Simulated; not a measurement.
## Electronic structure of Ge in real space

```cif
data_structure
_symmetry_space_group_name_H-M 'P 1'
_symmetry_Int_Tables_number 1
_cell_length_a 6.9393
_cell_length_b 6.9393
_cell_length_c 6.9393
_cell_angle_alpha 90.000
_cell_angle_beta 90.000
_cell_angle_gamma 90.000
_cell_volume 334.16
loop_
_atom_site_label
_atom_site_type_symbol
_atom_site_fract_x
_atom_site_fract_y
_atom_site_fract_z
_atom_site_occupancy
Ge1 Ge 0.64792 0.14792 0.35208 1
Ge2 Ge 0.14792 0.64792 0.85208 1
Ge3 Ge 0.35208 0.64792 0.14792 1
Ge4 Ge 0.85208 0.14792 0.64792 1
Ge5 Ge 0.14792 0.35208 0.64792 1
Ge6 Ge 0.64792 0.85208 0.14792 1
Ge7 Ge 0.35208 0.35208 0.35208 1
Ge8 Ge 0.85208 0.85208 0.85208 1
Ge9 Ge 0.85208 0.35208 0.14792 1
Ge10 Ge 0.35208 0.85208 0.64792 1
Ge11 Ge 0.14792 0.85208 0.35208 1
Ge12 Ge 0.64792 0.35208 0.85208 1
Ge13 Ge 0.35208 0.14792 0.85208 1
Ge14 Ge 0.85208 0.64792 0.35208 1
Ge15 Ge 0.14792 0.14792 0.14792 1
Ge16 Ge 0.64792 0.64792 0.64792 1
```

Space group Ia-3; a cell that goes back to a database of computed crystals (as listed there, or changed since), not necessarily the ambient phase.

Level of theory: DFT PBEsol, scalar-relativistic, plane waves, PAW.

In a PAW calculation such maps are meaningful between the atoms, not at the nuclei.

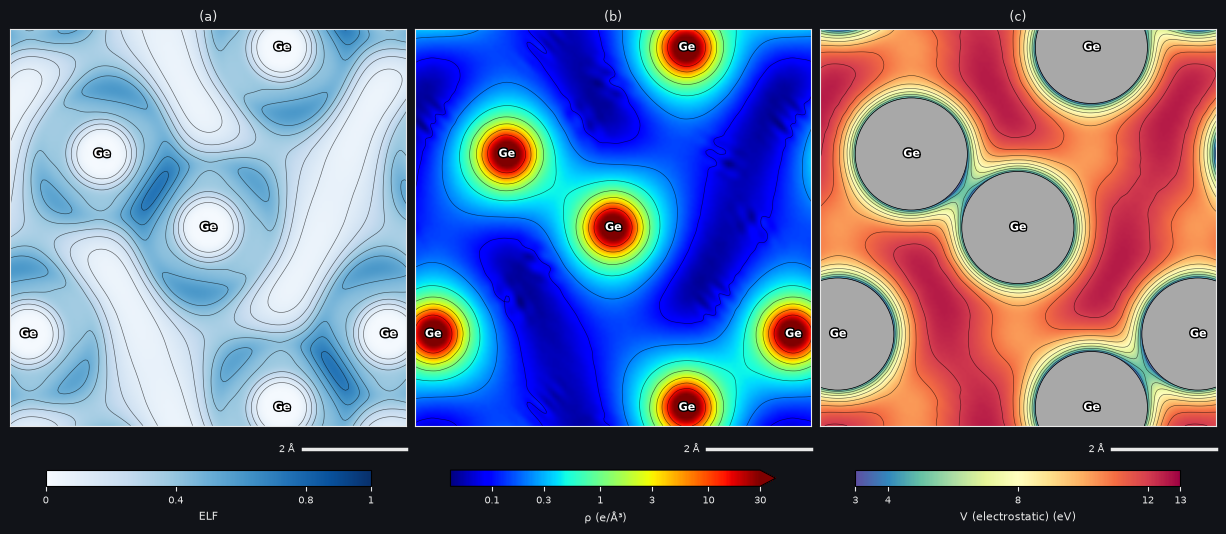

Figure 1. (a) electron localisation function; (b) valence electron density; (c) electrostatic potential energy of an electron on the (100) plane of the conventional cell. Grey discs cover the atomic cores in the potential map.

Question: What do the fields say about this system?

Answer: The plane passes through Ge nuclei.
Ge–Ge (2.49 Å): the density is about 0.46 e/Å³ at the midpoint; the ELF peaks at about 0.75 between the atoms.
Between the atoms the lowest density in this plane is 0.04 e/Å³.
Outside the cores the potential energy rises away from the atoms and is highest about 2.0 Å from the nearest atoms; its zero is arbitrary.

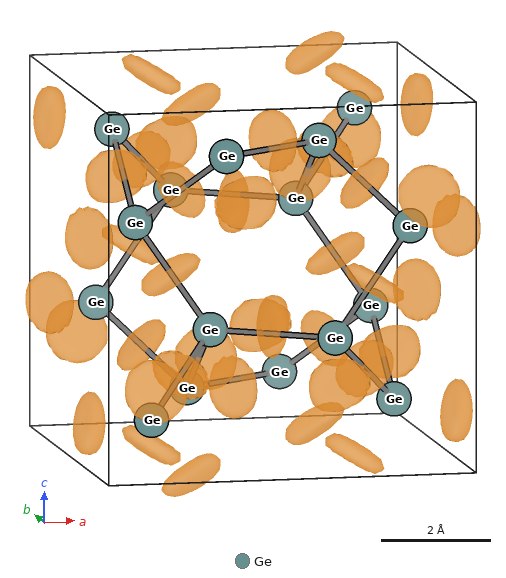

Figure 2. Isosurface of the ELF at 0.65 (orange), seen slightly off an axis. Core shells and regions of very low density are left out. Sticks mark near contacts.

Question: What do the ELF domains correspond to?

Answer: The surface consists of 32 regions between bonded Ge–Ge atoms, counted in one cell of 16 atoms. Any copies at cell faces, edges or corners count once. Along the contacts the grid gives the following. Ge–Ge (2.45 Å): the ELF peaks at about 0.75 between the atoms.

Question: Metal or insulator at this level of theory?

Answer: It is metallic or semimetallic at this level of theory: no gap opens.

Run time: the PBEsol single point behind this (8 atoms in its input) needed 14 s of wall time on 2 threads of Arm Neoverse V2, with a peak memory of 0.63 GiB. The command was `dft run input.yaml --threads 2 --pin off --max-ram 5120MiB --backend cpu --events-out ev --progress --plain --runs-dir out`. The host was shared with other jobs. The program was a development build.
